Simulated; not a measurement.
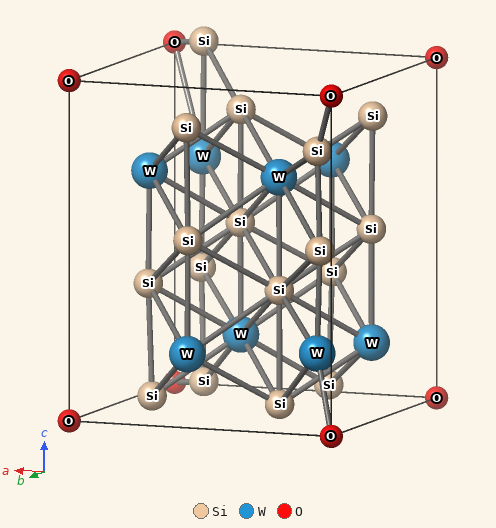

View from a general direction, drawn as a ball-and-stick model. The box is the simulation cell; atoms on or close to its faces, edges and corners are drawn wherever they repeat. Cell: a = 6.458 Å, b = 6.458 Å, c = 7.867 Å, α = 90.00°, β = 90.00°, γ = 90.00°.

Give a description of the structure.

The material is Si16W8O. With Z = 1, the cell contains 16 Si, 8 W, 1 O.

The model was built from a structure as deposited in the Crystallography Open Database, repeated into a supercell with a point defect put in. Later steps of the study changed the cell or its atoms. The program was used for an electronic-structure calculation on it.

The PBE path search behind this (25 atoms in its input) took 18 min (wall time) on 4 threads of virtual AMD Turin (Zen 5), with a peak memory of 4 GiB. The host was shared, so the time is rough. The program was a development build.
